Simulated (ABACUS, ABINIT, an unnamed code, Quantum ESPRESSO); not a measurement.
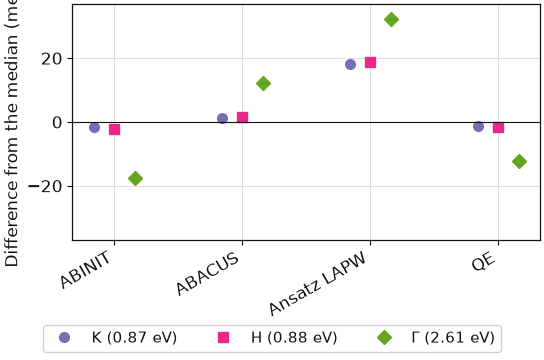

Lowest conduction level at each named k point, counted from the valence-band top at Γ, for MoTe2, space group P1 (No. 1), 6 atoms in the cell, atoms moved at random, drawn with an rms of 0.05 Å; a = 3.52 Å, b = 3.52 Å, c = 13.97 Å, α = 90.00°, β = 90.00°, γ = 120.00°. Four programs ran PBE (no spin polarisation, no spin-orbit coupling) on the same cell and 9×9×2 k mesh. The plot shows each result less the median of the plane-wave and all-electron runs, which the legend gives. In reduced coordinates of the cell that was run, K is (0.333, 0.333, 0) and H is (0.333, 0.333, 0.5). The cell is at 5 GPa in ABINIT. The smallest gap over all k points computed is less than these values: 0.71 eV in ABINIT, from the valence top at Γ to the conduction bottom at a point off the named ones.

What spread should one expect between these programs?

The plane-wave and all-electron programs (ABINIT, unnamed-code LAPW, Quantum ESPRESSO and ABACUS) agree within 50 meV at these points; their potentials differ as well, also in the shells treated as valence.

| program | kind | valence electrons | K (eV) | H (eV) | Γ (eV) |
| --- | --- | --- | --- | --- | --- |
| ABINIT | plane waves | 52 | 0.873 | 0.878 | 2.588 |
| ABACUS | plane waves | 92 | 0.875 | 0.881 | 2.617 |
| unnamed-code LAPW | all-electron | – | 0.893 | 0.899 | 2.638 |
| Quantum ESPRESSO | plane waves | 52 | 0.873 | 0.878 | 2.593 |

Settings. JTH PAW PBE v2.0, 408 eV cutoff, Fermi-Dirac smearing of 0.05 eV (ABINIT). PseudoDojo NC SR 0.4.1 PBE standard, 1129 eV cutoff, Fermi-Dirac smearing of 0.05 eV (ABACUS 3.10.1). all-electron LAPW, Fermi-Dirac smearing of 0.05 eV (unnamed code). SSSP 1.3 efficiency PBE, 816 eV cutoff, Fermi-Dirac smearing of 0.05 eV (Quantum ESPRESSO).

Spin-orbit coupling is left out, which matters for Te and Mo. LDA, GGA and most meta-GGA functionals understate gaps.

Wall time of the runs with 6 atoms in the input: PBE single point in the unnamed code, 2.8 min on 4 threads. They ran on various AMD EPYC and Intel Xeon processors. The hosts were shared, and the unnamed code was a development build. The version of Quantum ESPRESSO was 7.5.
